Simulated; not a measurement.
## Geometry relaxation of Ti$_{4}$O (part 2 of 2)

The same run, continued: Ti$_{4}$O (slab, 5 atoms in the cell); DFT PBEsol, scalar-relativistic, plane waves, PAW, PAW set soft_1, no spin polarisation; cutoff 420 eV, 9×9×1 k-mesh, Gaussian smearing of 0.1 eV. The structure derives from an entry of the Crystallography Open Database. The input holds or restrains some coordinates.

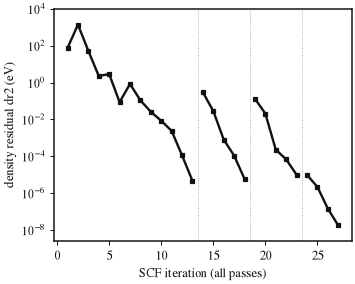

**Figure 1.** Convergence of the self-consistent field: density residual dr2 against the SCF iteration. The dotted lines part the SCF passes of the relaxation: geometry steps, rejected trials and re-solves on a re-selected basis. The passes take 13, 5, 5 and 4 iterations.

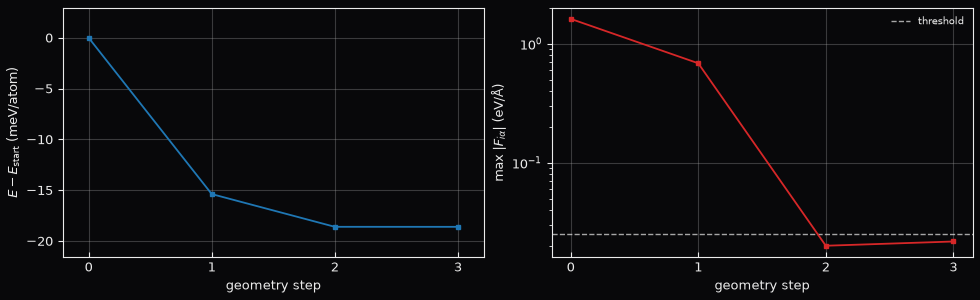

**Figure 2.** Progress of the restrained relaxation, step by step (the first geometry is step 0 here and step 1 in the log).

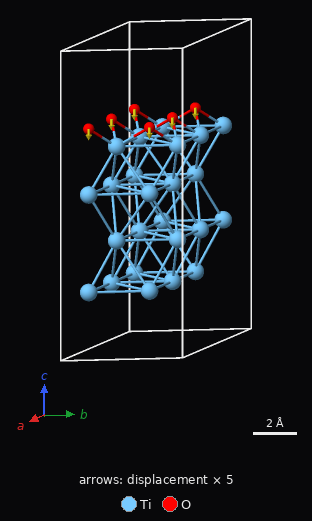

**Figure 3.** The starting structure with the displacements as yellow arrows, magnified 5 times (ball-and-stick view of the 3 × 2 repeat of the cell, with the vacuum cut short, seen slightly off an axis). The largest move is that of O5, 0.11 Å. Ti stays in place. The cell doesn't change. Distances before and after: Ti4–O5 1.961 → 1.905 Å. Among the angles that change: Ti4–O5–Ti4 95.4° → 99.1°. The energy falls by 18.6 meV per atom in 3 geometry steps. Largest force component left free by the constraints: 1.6 eV/Å at the start, 0.022 eV/Å at the end. (Atoms are counted from 1 in the order of the input.)

```
SCF converged after 4 iterations
Free energy (F): -10456.875736 eV
Harris-Foulkes:  -10456.875736 eV  (|F-HF|=1.42e-8)
Internal energy: -10456.837228 eV  (E = F + TS)
E sigma→0 (E₀):  -10456.856482 eV
Entropy (-TS):   -0.038507 eV (-7.701 meV/atom)
Fermi energy:    3.371018 eV
Dipole field:    D = -0.035681 V/Å  (p = -0.032042 e·Å, saw-weighted, corrected)
Work function:   Φ+ = 5.3642 eV   Φ− = 4.5681 eV
Levels:          The Fermi level and band energies are counted from a zero that moves with the ramp; work functions are not
--- Per-component energies (eV) ---
  E_band       = -1152.807008
  E_kinetic    = 1297.134236
  E_local      = -47363.277150  (includes V_loc(G=0)·N_el)
  E_nonlocal   = 301.268024
  E_hartree    = 23011.034401
  E_xc         = -532.042577
  E_vxc        = -671.115987  (∫ρ·V_xc dr)
  E_paw        = -4226.746553  (= ΣΔE_a)
  E_vpaw       = -738.895633  (= ΣTr[D̂ρ^β])
  E_aug_tail   = 0.000453  (compensation charges beyond the density's cutoff)
  E_efield     = 0.000572  (sawtooth field / dipole correction)
  E_vefield    = 0.009005  (∫n·V_field dr)
  E_ewald      = 17055.198539
  E_core_change = 0.592826  (= ΣΔE_core)
  E_smearing   = -0.038507  (= −TS)
  E_closure    = 0.000000  (closes the sum)
  Σ components = -10456.875736   (vs F -10456.875736, Δ=0.00e0)
--- Forces (eV/Å), atoms counted from 1 ---
  atom   1  Ti     0.00000000    -0.00000000     0.59121188
  atom   2  Ti     0.00000000     0.00000000    -0.36455905
  atom   3  Ti    -0.00000000    -0.00000000    -2.18015302
  atom   4  Ti    -0.00000000     0.00000000     1.97540296
  atom   5  O      0.00000000    -0.00000000    -0.02183154
  max |Σ_I F_I| component: 7.12e-5 eV/Å
--- Band table (eV; the first three rows and the last of 12) ---
  k-point 0: bands = ["-53.6190", "-53.2679", "-53.0783", "-52.8450", "-30.0977", "-29.8234", "-29.7858", "-29.7858", "-29.4318", "-29.3080", "-29.3080", "-29.1427", "-29.1427", "-29.0962", "-28.9308", "-28.9308", "-16.1556", "-3.0442", "-2.2537", "-1.9885", "-1.9885", "-1.0416", "0.2195", "2.9843", "3.2531", "3.7254", "3.9698", "4.0152", "4.0152", "4.1456", "4.1456", "4.4084", "4.4084"]
  k-point 1: bands = ["-53.6060", "-53.2571", "-53.0688", "-52.8359", "-30.0763", "-29.8877", "-29.8052", "-29.8045", "-29.4460", "-29.3557", "-29.3235", "-29.2063", "-29.1566", "-29.0883", "-28.9890", "-28.9443", "-16.0828", "-2.8607", "-2.2791", "-1.9223", "-1.8766", "-0.6894", "0.5365", "2.8850", "3.2529", "3.3897", "3.7660", "3.8655", "4.0634", "4.0920", "4.2603", "4.3566", "4.4644"]
  k-point 2: bands = ["-53.5729", "-53.2296", "-53.0447", "-52.8129", "-30.1439", "-30.0011", "-29.8515", "-29.7682", "-29.5614", "-29.4223", "-29.3627", "-29.3331", "-29.1917", "-29.1254", "-29.0896", "-28.9786", "-15.9131", "-2.8256", "-2.2239", "-1.7801", "-0.9989", "0.1152", "1.2407", "2.4093", "2.8012", "3.0182", "3.3154", "3.5136", "3.9545", "4.0194", "4.1617", "4.6034", "4.6820"]
  k-point 11: bands = ["-53.4925", "-53.1628", "-52.9865", "-52.7574", "-30.4340", "-30.2175", "-29.8761", "-29.7179", "-29.6945", "-29.6934", "-29.5009", "-29.4517", "-29.3964", "-29.2841", "-29.1966", "-29.1284", "-15.5655", "-2.8953", "-1.5278", "-1.4561", "1.4463", "1.9051", "2.1385", "2.1523", "2.2936", "2.6395", "2.6537", "3.3447", "3.4624", "3.5596", "3.6519", "4.4111", "4.9317"]
--- Relaxed structure (4 steps of the walk, 4 accepted, 0 SCFs on fresh bases) ---
  F+E_penalty+E_count = -10456.87573558 eV   max|allowed force component| = 2.183e-2 eV/Å
  atoms:
    - { symbol: Ti, position: [0.6666666666666665, 0.33333333333333326, 0.17927833529999998] }
    - { symbol: Ti, position: [0.33333333333333337, 0.6666666666666667, 0.2821522919] }
    - { symbol: Ti, position: [0.6666666666666665, 0.33333333333333326, 0.388703203] }
    - { symbol: Ti, position: [0.33333333333333337, 0.6666666666666667, 0.4845747859999999] }
    - { symbol: O, position: [0.6666666666666666, 1.333333333333333, 0.5252895168582022] }
```

**Trajectory as extended XYZ (Å, eV, eV/Å), 4 frames, from step=1 to step=4**
```
5
Lattice="2.9000 0.0000 0.0000 -1.4500 2.5114 0.0000 0.0000 0.0000 22.3117" Properties=species:S:1:pos:R:3:forces:R:3 step=1 energy=-10456.78272
Ti    1.4500    0.8371    4.0000    0.0000   0.0000   0.6207
Ti    0.0000    1.6743    6.2953    0.0000   0.0000  -0.4423
Ti    1.4500    0.8371    8.6726    0.0000   0.0000  -1.9193
Ti    0.0000    1.6743   10.8117    0.0000   0.0000   3.3629
O     0.0000    3.3486   11.8317    0.0000   0.0000  -1.6223
5
Lattice="2.9000 0.0000 0.0000 -1.4500 2.5114 0.0000 0.0000 0.0000 22.3117" Properties=species:S:1:pos:R:3:forces:R:3 step=2 energy=-10456.85962
Ti    1.4500    0.8371    4.0000    0.0000   0.0000   0.6024
Ti    0.0000    1.6743    6.2953    0.0000   0.0000  -0.3958
Ti    1.4500    0.8371    8.6726    0.0000   0.0000  -2.0728
Ti    0.0000    1.6743   10.8117    0.0000   0.0000   2.5533
O     0.0000    3.3486   11.7653    0.0000   0.0000  -0.6869
5
Lattice="2.9000 0.0000 0.0000 -1.4500 2.5114 0.0000 0.0000 0.0000 22.3117" Properties=species:S:1:pos:R:3:forces:R:3 step=3 energy=-10456.87573
Ti    1.4500    0.8371    4.0000    0.0000   0.0000   0.5903
Ti    0.0000    1.6743    6.2953    0.0000   0.0000  -0.3646
Ti    1.4500    0.8371    8.6726    0.0000   0.0000  -2.1785
Ti    0.0000    1.6743   10.8117    0.0000   0.0000   1.9740
O     0.0000    3.3486   11.7201    0.0000   0.0000  -0.0201
5
Lattice="2.9000 0.0000 0.0000 -1.4500 2.5114 0.0000 0.0000 0.0000 22.3117" Properties=species:S:1:pos:R:3:forces:R:3 step=4 energy=-10456.87574
Ti    1.4500    0.8371    4.0000    0.0000   0.0000   0.5912
Ti    0.0000    1.6743    6.2953    0.0000   0.0000  -0.3646
Ti    1.4500    0.8371    8.6726    0.0000   0.0000  -2.1802
Ti    0.0000    1.6743   10.8117    0.0000   0.0000   1.9754
O     0.0000    3.3486   11.7201    0.0000   0.0000  -0.0218
```

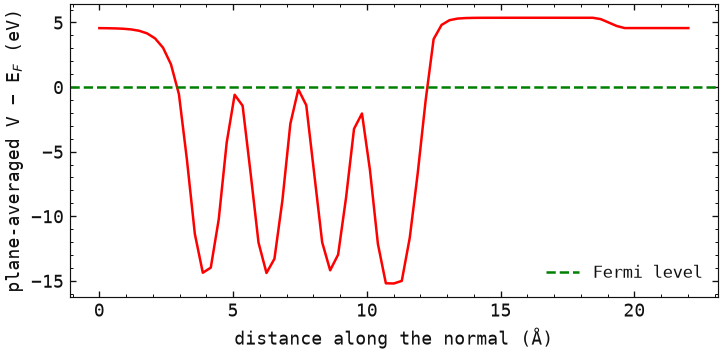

**Figure 4.** Plane average of the electrostatic potential energy of an electron across the cell, from the Fermi level. The vacuum level lies 5.36 eV above the Fermi level on the upper side and 4.57 eV on the lower.

The run was set up as follows.

**The input**
```yaml
crystal:
  lattice:
    - [2.8999670177, 0.0, 0.0]
    - [-1.4499835088, 2.5114451074, 0.0]
    - [0.0, 0.0, 22.3116752696]
  atoms:
    - { symbol: Ti, position: [0.6666666667, 0.3333333333, 0.1792783353] }
    - { symbol: Ti, position: [0.3333333333, 0.6666666667, 0.2821522919] }
    - { symbol: Ti, position: [0.6666666667, 0.3333333333, 0.388703203] }
    - { symbol: Ti, position: [0.3333333333, 0.6666666667, 0.484574786] }
    - { symbol: O, position: [0.6666666667, 1.3333333333, 0.5302907615] }
basis:
  ecutwfc: 420
kpoints:
  mp_grid: { grid: [9, 9, 1] }
hamiltonian:
  xc: pbesol
  pseudopotentials: { kind: paw, paw: { folder: soft_1 } }
scf:
  occupations: { method: gaussian, width: 0.1 }
output:
  forces: true
  eigenvalues: true
relax:
  adjacent_minimum: "off"
  f_tol: 0.025
  max_steps: 16
  constraints: [{ sites: [0, 1, 2, 3] }, { sites: [4], fix: xy }]
efield:
  axis: 3
  dipole_correction: true
  ramp_width: 0.04
```

Command:
```bash
dft run input.yaml --threads 1 --pin off --max-ram 3072MiB --backend cpu --events-out ev --progress --plain --runs-dir out
```

**Key numbers**

```tsv
quantity	value
outcome	converged under the restraints of the input
electrons treated	54
free energy	−10456.8757 eV
work function, top face	5.36 eV
work function, bottom face	4.57 eV
Fermi energy	3.371 eV
gap on the k-point mesh	none (metallic)
final volume	162.50 Å³
work function (upper face)	5.36 eV
largest force (length of the vector) at the end, held atoms and coordinates included	2.180 eV/Å
hardware	1 thread of Arm Neoverse V2, 24 GiB of memory available, shared host
wall time	31 s
peak memory	0.37 GiB
```

Notes on the run: the PAW datasets were made with another functional.
